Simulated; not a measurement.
```yaml
crystal:
  lattice:
    - [12.16492, 0.00000, -0.00952]
    - [0.00000, 3.72655, 0.00000]
    - [-1.91093, 0.00000, 6.26251]
  atoms:
    - { symbol: Ti, position: [0.30550, 0.50000, 0.71694] }
    - { symbol: Ti, position: [0.80550, 0.00000, 0.71694] }
    - { symbol: Ti, position: [0.10063, 0.00000, 0.70950] }
    - { symbol: Ti, position: [0.60063, 0.50000, 0.70950] }
    - { symbol: Ti, position: [0.19450, 0.00000, 0.28306] }
    - { symbol: Ti, position: [0.69450, 0.50000, 0.28306] }
    - { symbol: Ti, position: [0.39937, 0.50000, 0.29050] }
    - { symbol: Ti, position: [0.89937, 0.00000, 0.29050] }
    - { symbol: O, position: [0.05847, 0.00000, 0.37080] }
    - { symbol: O, position: [0.55847, 0.50000, 0.37080] }
    - { symbol: O, position: [0.13834, 0.50000, 0.70558] }
    - { symbol: O, position: [0.63834, 0.00000, 0.70558] }
    - { symbol: O, position: [0.13268, 0.00000, 0.00360] }
    - { symbol: O, position: [0.63268, 0.50000, 0.00360] }
    - { symbol: O, position: [0.44153, 0.50000, 0.62920] }
    - { symbol: O, position: [0.94153, 0.00000, 0.62920] }
    - { symbol: O, position: [0.23591, 0.50000, 0.34739] }
    - { symbol: O, position: [0.73591, 0.00000, 0.34739] }
    - { symbol: O, position: [0.36732, 0.50000, 0.99640] }
    - { symbol: O, position: [0.86732, 0.00000, 0.99640] }
    - { symbol: O, position: [0.26409, 0.00000, 0.65261] }
    - { symbol: O, position: [0.76409, 0.50000, 0.65261] }
    - { symbol: O, position: [0.36166, 0.00000, 0.29442] }
    - { symbol: O, position: [0.86166, 0.50000, 0.29442] }
```

Space group C2/m; a cell that goes back to a database of computed crystals (as listed there, or changed since), not necessarily the ambient phase; started from the database structure prototype, which need not be the ambient phase; computed without spin polarisation.

All numbers below come from DFT, r2SCAN+rVV10, plane waves, PAW.

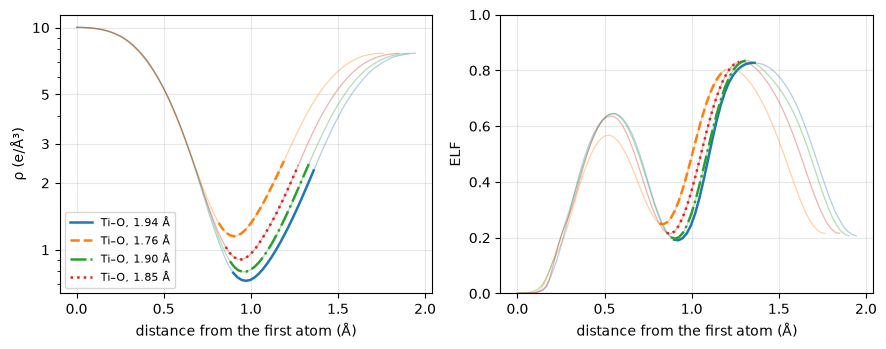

TiO$_{2}$. Valence electron density and electron localisation function along straight lines between neighbouring atoms. Thin, pale parts lie inside the atomic spheres.

Core electrons are frozen (PAW), and the valence fields are smoothed inside the atomic spheres.

Question: What can be read from the curves?

Answer: Ti–O (1.94 Å): the density is about 0.73 e/Å³ at the midpoint; the ELF peaks at about 0.85 in the valence shell of O, 0.6 Å from its nucleus, and is about 0.20 at the midpoint: no localised pair shows between them.
Ti–O (1.76 Å): ρ is about 1.2 e/Å³ halfway; the ELF peaks at about 0.80 in the valence shell of O, 0.5 Å from its nucleus, and is about 0.25 at the midpoint: no localised pair shows between them.
Ti–O (1.90 Å): ρ at the midpoint is about 0.8 e/Å³; the ELF peaks at about 0.85 in the valence shell of O, 0.6 Å from its nucleus, and is about 0.20 at the midpoint (no shared electron pair shows on this line).
Ti–O (1.85 Å): ρ at the midpoint is about 0.91 e/Å³; the ELF peaks at about 0.85 in the valence shell of O, 0.6 Å from its nucleus, and is about 0.25 at the midpoint; no shared electron pair shows on this line.

Time and hardware: the r2SCAN+rVV10 relaxation behind this (12 atoms in its input) took 2.2 min (wall time) on 4 threads of Arm Neoverse V1, with a peak memory of 1.5 GiB. Launch command: `dft run input.yaml --threads 4 --pin off --max-ram 4608MiB --backend cpu --events-out ev --progress --plain --runs-dir out`. The host was shared, so the time is rough. The program was a development build.
